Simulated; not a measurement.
## Single-point calculation of TiSi2 (part 2 of 2)

Continued. System: TiSi2 (slab, 24 atoms in the cell). Method: DFT, PBEsol, plane waves, PAW, no spin polarisation; cutoff 500 eV, 7×6×1 k-mesh, Fermi–Dirac smearing of 0.005 eV. The structure derives from an entry of the Crystallography Open Database.

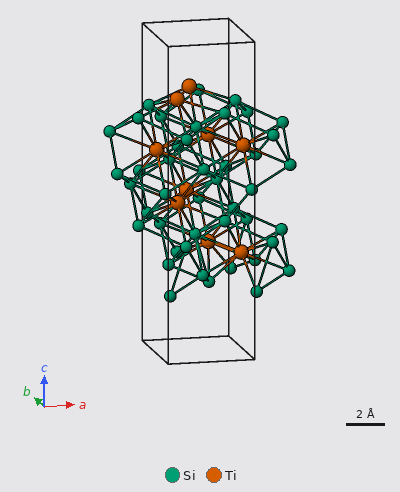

*The structure (ball-and-stick view of the cell of the calculation, with the vacuum cut short, seen slightly off an axis; bonded neighbours outside the cell are drawn too). An atom can appear more than once, as a periodic image.*

Output, continued
```
  k-point 0: bands = ["-52.7843", "-52.7740", "-52.2792", "-52.2624", "-52.2102", "-52.1956", "-52.1660", "-52.1518", "-29.3754", "-29.3609", "-29.1412", "-29.1314", "-29.1170", "-29.0375", "-28.7939", "-28.7833", "-28.7577", "-28.7136", "-28.6855", "-28.6740", "-28.6721", "-28.6707", "-28.6550", "-28.6275", "-28.6133", "-28.6023", "-28.5793", "-28.5731", "-28.5657", "-28.5647", "-28.5570", "-28.5310", "-8.7290", "-8.0889", "-6.9869", "-5.5319", "-5.2781", "-4.9633", "-4.6047", "-4.4485", "-4.0391", "-3.7402", "-3.5380", "-2.9980", "-2.5112", "-2.3025", "-1.1981", "-0.8519", "-0.6689", "-0.6035", "-0.3453", "-0.1777", "-0.0590", "0.0216", "0.0857", "0.4501", "0.4815", "0.8282", "1.1768", "1.2180", "1.3019", "1.4825", "1.5100", "1.7112", "1.9845", "2.0626", "2.1461", "2.3015", "2.3547", "2.3923", "2.4008", "2.5194", "2.5944", "2.7136", "2.7251", "2.7764", "3.1564", "3.1859", "3.3302", "3.6803", "3.7580", "3.9006", "4.1085", "4.1742", "4.2413", "4.3789", "4.4517", "4.5471", "4.6998", "5.0124", "5.0382", "5.0960", "5.5251", "5.7098", "5.9908", "6.1209", "6.1897", "6.3547", "6.4450", "6.5980", "6.7284", "6.7502", "6.8928", "6.8959"]
  k-point 1: bands = ["-52.7836", "-52.7747", "-52.2781", "-52.2636", "-52.2092", "-52.1966", "-52.1650", "-52.1527", "-29.3744", "-29.3619", "-29.1415", "-29.1324", "-29.1107", "-29.0425", "-28.7864", "-28.7818", "-28.7582", "-28.7067", "-28.6871", "-28.6740", "-28.6725", "-28.6655", "-28.6553", "-28.6319", "-28.6183", "-28.6007", "-28.5832", "-28.5766", "-28.5669", "-28.5632", "-28.5578", "-28.5340", "-8.6145", "-7.9785", "-6.8836", "-6.1050", "-5.5517", "-5.4463", "-4.6315", "-3.9951", "-3.9417", "-3.5268", "-3.4676", "-2.6708", "-2.4226", "-2.0158", "-1.1652", "-1.1274", "-0.5723", "-0.4498", "-0.3503", "-0.2281", "-0.1815", "0.0050", "0.1095", "0.2542", "0.5690", "0.8127", "0.9311", "1.0369", "1.2010", "1.5153", "1.7189", "1.8750", "1.8939", "2.0433", "2.1645", "2.1786", "2.3147", "2.3396", "2.3924", "2.5680", "2.5895", "2.7333", "2.7846", "2.9265", "3.1552", "3.2211", "3.3538", "3.5698", "3.7410", "3.7566", "4.0818", "4.2136", "4.2265", "4.2519", "4.5976", "4.7270", "4.7848", "5.1298", "5.1702", "5.2303", "5.3478", "5.6354", "5.9923", "6.0305", "6.1251", "6.4883", "6.5057", "6.6944", "6.7326", "6.8333", "6.8414", "6.9367"]
  k-point 2: bands = ["-52.7817", "-52.7766", "-52.2750", "-52.2666", "-52.2066", "-52.1993", "-52.1624", "-52.1553", "-29.3717", "-29.3645", "-29.1408", "-29.1350", "-29.0952", "-29.0564", "-28.7777", "-28.7720", "-28.7540", "-28.7015", "-28.6882", "-28.6754", "-28.6691", "-28.6563", "-28.6462", "-28.6418", "-28.6342", "-28.5981", "-28.5962", "-28.5831", "-28.5675", "-28.5625", "-28.5563", "-28.5412", "-8.2758", "-7.6518", "-6.9908", "-6.5780", "-6.4102", "-5.4187", "-5.1924", "-4.2256", "-3.6534", "-2.9665", "-2.6201", "-2.4411", "-2.1657", "-1.7667", "-1.2298", "-0.8944", "-0.8152", "-0.5915", "-0.5086", "-0.2710", "-0.0492", "0.0276", "0.2659", "0.3727", "0.5373", "0.5413", "0.7587", "1.0643", "1.2779", "1.3877", "1.5067", "1.5300", "1.7183", "1.9153", "2.1401", "2.2013", "2.2467", "2.4401", "2.4473", "2.6189", "2.6257", "2.7398", "2.7751", "2.9501", "2.9929", "3.4106", "3.4211", "3.5951", "3.5990", "3.8006", "4.0930", "4.1686", "4.2879", "4.5138", "4.6107", "4.7803", "4.9830", "5.1561", "5.2472", "5.2909", "5.4655", "5.4926", "5.8237", "5.9156", "6.4131", "6.4712", "6.6229", "6.6809", "6.8533", "6.8688", "6.9388", "7.0329"]
  k-point 15: bands = ["-52.7791", "-52.7791", "-52.2708", "-52.2708", "-52.2029", "-52.2029", "-52.1588", "-52.1588", "-29.3679", "-29.3679", "-29.1421", "-29.1421", "-29.0737", "-29.0737", "-28.7729", "-28.7729", "-28.7312", "-28.7312", "-28.6746", "-28.6746", "-28.6621", "-28.6621", "-28.6500", "-28.6500", "-28.6231", "-28.6231", "-28.5905", "-28.5905", "-28.5652", "-28.5652", "-28.5492", "-28.5492", "-7.0121", "-7.0121", "-6.4816", "-6.4816", "-5.8027", "-5.8027", "-4.5980", "-4.5980", "-4.3358", "-4.3358", "-3.9640", "-3.9640", "-3.1194", "-3.1194", "-2.2028", "-2.2028", "-0.8258", "-0.8258", "-0.0313", "-0.0313", "0.5952", "0.5952", "0.9628", "0.9628", "1.1488", "1.1488", "1.3864", "1.3864", "1.5683", "1.5683", "1.8178", "1.8178", "1.9489", "1.9489", "2.1482", "2.1482", "2.3265", "2.3265", "2.5585", "2.5585", "2.7005", "2.7005", "3.1205", "3.1205", "3.4708", "3.4708", "3.6626", "3.6626", "4.0826", "4.0826", "4.6676", "4.6676", "4.8758", "4.8758", "5.0194", "5.0194", "5.2209", "5.2209", "5.3362", "5.3362", "5.4043", "5.4043", "5.7101", "5.7101", "6.0246", "6.0246", "6.2963", "6.2963", "6.3677", "6.3677", "6.5216", "6.5216"]
```

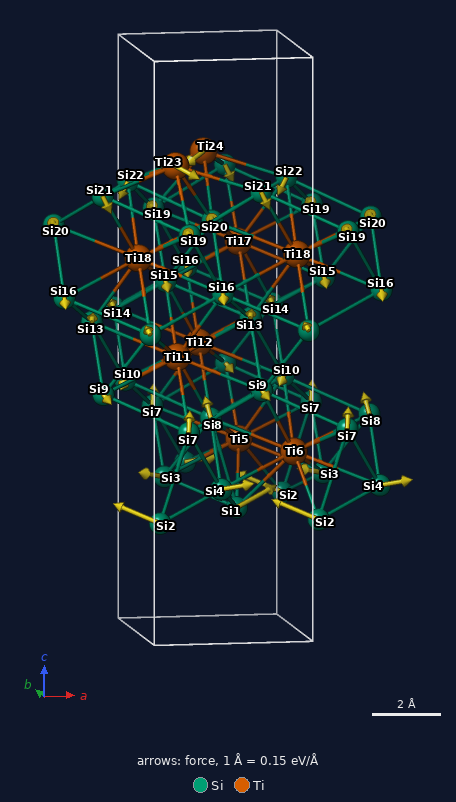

*Forces on the atoms as yellow arrows (ball-and-stick view of the cell of the calculation, with the vacuum cut short, seen slightly off an axis; bonded neighbours outside the cell are drawn too; atoms are numbered from 1 in the order of the input); the smallest are left out.*

The largest act on Si1, Si2 (0.23 eV/Å); Si3, Si4 (0.17 eV/Å); Ti23, Ti24 (0.13 eV/Å); Si7, Si8 (0.11 eV/Å), among others. The geometry is not a stationary point of this energy.

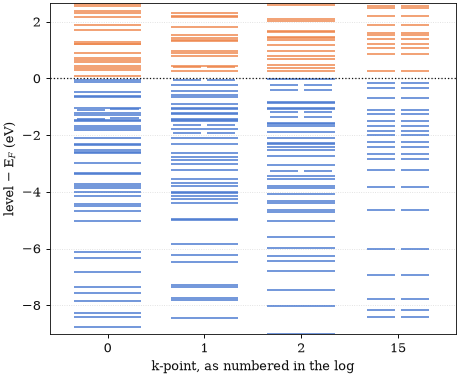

*Kohn–Sham levels near the Fermi level (dotted) at the few k-points that the log prints; levels within 0.02 eV of each other stand side by side.*

The system is metallic on the full mesh.

This output came from the following input.

The input
```yaml
crystal:
  lattice:
    - [4.780685714, 0.0, 0.0]
    - [0.0, 5.9222342671, 0.0]
    - [0.0, 0.0, 25.8748322119]
  atoms:
    - { symbol: Si, position: [0.6739356503, 0.6738691028, 0.2976533434] }
    - { symbol: Si, position: [0.0760643497, 0.1738691028, 0.2976533434] }
    - { symbol: Si, position: [0.2526327576, 0.8285614967, 0.3303794852] }
    - { symbol: Si, position: [0.4973672424, 0.3285614967, 0.3303794852] }
    - { symbol: Ti, position: [0.7585918459, 0.9860468693, 0.3669706443] }
    - { symbol: Ti, position: [-0.0085918459, 0.4860468693, 0.3669706443] }
    - { symbol: Si, position: [0.2484307016, 0.1363649246, 0.4029041229] }
    - { symbol: Si, position: [0.5015692984, 0.6363649246, 0.4029041229] }
    - { symbol: Si, position: [0.7489357449, 0.3075363269, 0.4441809476] }
    - { symbol: Si, position: [0.0010642551, 0.8075363269, 0.4441809476] }
    - { symbol: Ti, position: [0.2493540418, 0.4636391617, 0.480431177] }
    - { symbol: Ti, position: [0.5006459582, 0.9636391617, 0.480431177] }
    - { symbol: Si, position: [0.7479404198, 0.6209664002, 0.5183526863] }
    - { symbol: Si, position: [0.0020595802, 0.1209664002, 0.5183526863] }
    - { symbol: Si, position: [0.2515071836, 0.7886402253, 0.5577236349] }
    - { symbol: Si, position: [0.4984928164, 0.2886402253, 0.5577236349] }
    - { symbol: Ti, position: [0.7478323105, 0.9499373349, 0.5964457887] }
    - { symbol: Ti, position: [0.0021676895, 0.4499373349, 0.5964457887] }
    - { symbol: Si, position: [0.2464738491, 0.1008497966, 0.6326297856] }
    - { symbol: Si, position: [0.5035261509, 0.6008497966, 0.6326297856] }
    - { symbol: Si, position: [0.7380792156, 0.2810683955, 0.6748454781] }
    - { symbol: Si, position: [0.0119207844, 0.7810683955, 0.6748454781] }
    - { symbol: Ti, position: [0.229583475, 0.4213795635, 0.7029683288] }
    - { symbol: Ti, position: [0.520416525, 0.9213795635, 0.7029683288] }
basis:
  ecutwfc: 500
kpoints:
  mp_grid: { grid: [7, 6, 1] }
hamiltonian:
  xc: pbesol
scf:
  occupations: { method: fermi_dirac, width: 0.005 }
  mixing: { preconditioner: resta }
output:
  forces: true
  eigenvalues: true
efield:
  axis: 3
  dipole_correction: true
  ramp_width: 0.04
```

Launched with:
```bash
dft run input.yaml --threads 2 --pin off --max-ram 5120MiB --backend cpu --events-out ev --progress --plain --runs-dir out
```

Results in brief

- outcome: converged
- electrons treated: 160
- free energy: −29741.8024 eV
- Fermi energy: 3.815 eV
- gap on the k-point mesh: none (metallic)
- largest force (length of the vector): 0.234 eV/Å
- hardware: 2 threads of Arm Neoverse V2, 24 GiB of memory available, shared host
- wall time: 2.6 min (CPU time 5.1 min)
- peak memory: 2 GiB

Remarks

Settings noted for this run: scf.occupations.method set to fermi_dirac (from gaussian); scf.occupations.width set to 0.005 (from 0.1); hamiltonian.xc set to pbesol (from r2scan); scf.mixing.preconditioner set to resta.
